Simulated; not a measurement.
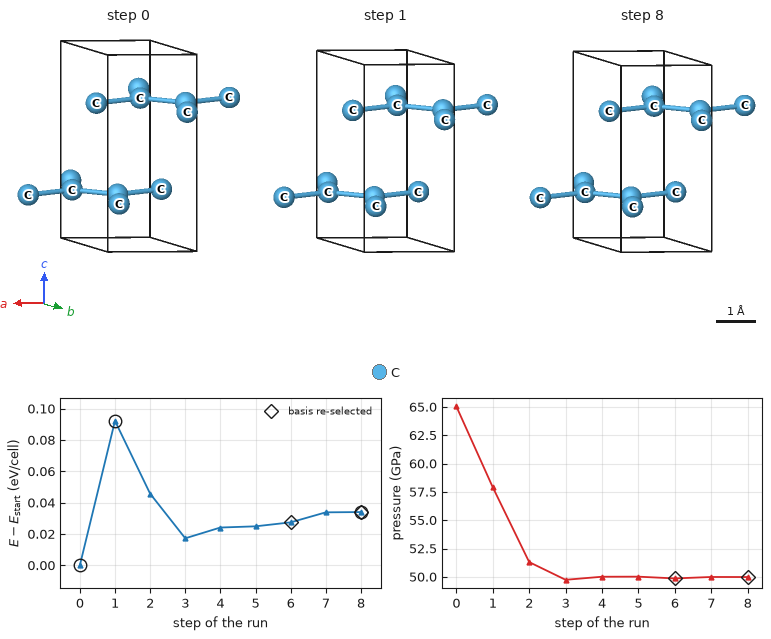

Frames of a relaxation of crystalline C (set up in Fmmm), marked on the history of the run. The picture is a ball-and-stick view of the cell of the calculation, seen from a free direction.

Case: relaxed at 50 GPa.

These are results of DFT LDA, scalar-relativistic, plane waves, PAW, not measurements. (plane-wave cutoff 420 eV; k-point mesh 20 × 20 × 8; occupations gaussian; smearing width 0.1 eV; target pressure 50 GPa; no spin polarisation; cell and atoms relaxed; force threshold 0.008 eV/Å; at most 50 steps)

Question: What happens along the run?

Answer: No atom moves by more than 0.005 Å relative to the cell. The drawn cell changes as follows: a = b 2.341 → 2.376 Å (+1.5 %), c 5.257 → 4.977 Å (−5.3 %), γ 119.8° → 119.7°; the volume changes by −2.4 %. Near-neighbour distances that change, for instance: C–C 1.355 → 1.379 Å. The space group stays Fmmm (No. 69). The energy rises by 34.0 meV per cell of the calculation in 6 accepted moves (8 points after the start). With the target pressure of 50 GPa, the enthalpy E + pV changes by −0.150 eV per cell of the calculation. Largest force component: 0.019 eV/Å at the start, 0.00037 eV/Å at the end. Pressure: 65.05 GPa at the start and 49.98 GPa at the end. At 2 points the geometry stayed and the basis and grid were re-selected for the new cell (energy shift of 2.5 meV per cell of the calculation at most each time). Energy changes below include the shifts from bases selected anew. From step 0 to 1: volume −3.0 %, energy +92.2 meV per cell of the calculation. From step 1 to 8: volume +0.7 %, energy −58.2 meV per cell of the calculation.

Limits of the set-up: without a dispersion correction the spacing of layers or molecules that only dispersion holds together is unreliable.

Time and hardware: the run behind this (4 atoms in its input) took 77 s on one thread of virtual AMD Turin (Zen 5), with a peak memory of 0.49 GiB. The command was `dft run input.yaml --threads 1 --pin off --max-ram 2560MiB --backend cpu --events-out ev --progress --plain --runs-dir out`. The host was shared, and the program was a development build.
